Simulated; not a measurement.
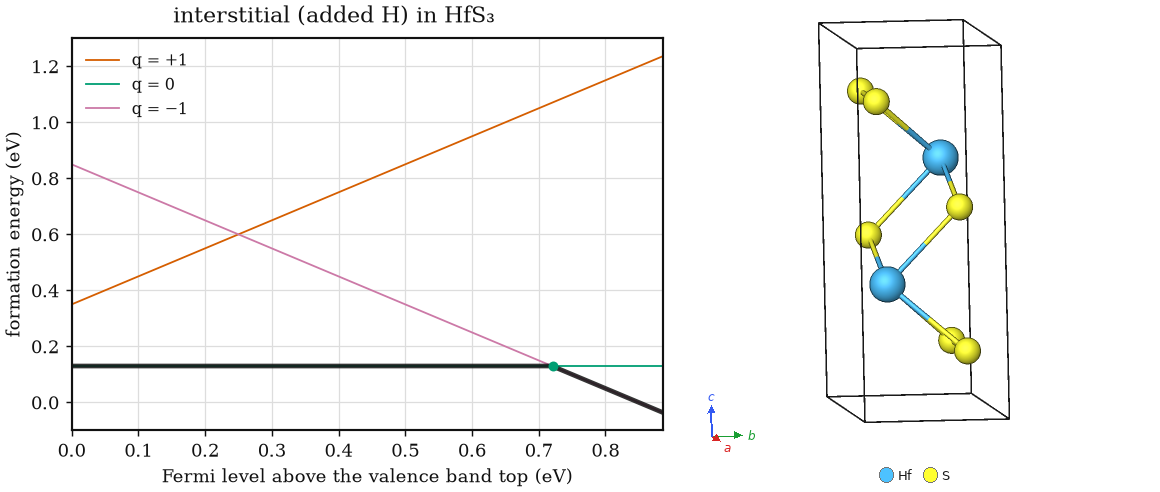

The figure shows the formation energy of each charge state against the Fermi level for interstitial (added H) in HfS₃. The thick line follows the lowest charge state; the axis spans the host's computed gap. The cell is drawn beside the plot.

The given structure:
```xyz
8
Lattice="5.0389 0.0000 0.0178 0.0000 3.5680 0.0000 -1.1521 0.0000 9.0059" Properties=species:S:1:pos:R:3 pbc="T T T"
Hf    0.6787    2.6760    5.8823
Hf    3.2081    0.8920    3.1414
S     4.2595    2.6760    1.6062
S    -0.3727    0.8920    7.4175
S     0.6856    0.8920    4.0272
S     3.2012    2.6760    4.9965
S     1.7191    0.8920    7.4276
S     2.1677    2.6760    1.5961
```

Computed with an electronic-structure code: charge states of a point defect in a periodic supercell, each relaxed, energies over the elements' standard states with the Fermi level at the host's valence band top, point-charge and potential alignment terms added, no band filling term, levels over that top; plane waves with PAW datasets; energies extrapolated to zero smearing. Level: PBEsol, allowed.

- host atoms in supercell: 32
- wave cutoff: 420 eV
- k mesh: 2×2×2
- occupations: Gaussian
- smearing width: 0.01 eV
- k shift: (0.5, 0.5, 0.5) (mesh steps)
- start displacement: 0.06 Å
- defect kind: interstitial
- added element: H
- defect place: (0.125, 0.75, 0.975) (fraction of the host cell vector)
- host gap: 0.886 eV
- static dielectric xx yy zz: (10.68, 15.9, 5.98)

Q: Where do the charge transition levels lie?

A: The stable charge changes at 0.72 eV (0/−1) above the valence band top.

Q: Which charge is stable in p-type, intrinsic and n-type conditions?

A: The lowest state is 0 at the valence band top, 0 at mid-gap and −1 at the conduction band bottom, 0.89 eV higher.

Q: What is the formation energy at mid-gap?

A: With the Fermi level at mid-gap the formation energy is 0.1 eV against the elements' standard states.

Caveats: bands overlap; charged cell in a neutralising background; coarse k mesh; narrow smearing for a metal; random start near the defect, other minima possible; small supercell; starting moments lost.

Wall times: PBEsol single point (32 atoms), 6.9 s on 4 threads of Intel Xeon Platinum 8259CL (Skylake/Cascade Lake); PBEsol relaxation (3 runs, 33 atoms), 2.3 to 15 min each on 4 threads of Arm Neoverse V2. Launch command: `dft run input.yaml --threads 4 --pin off --max-ram 10240MiB --backend cpu --events-out ev --progress --plain --runs-dir out`. This isn't a like-for-like benchmark. The machines were shared with other jobs. The program was a development build.
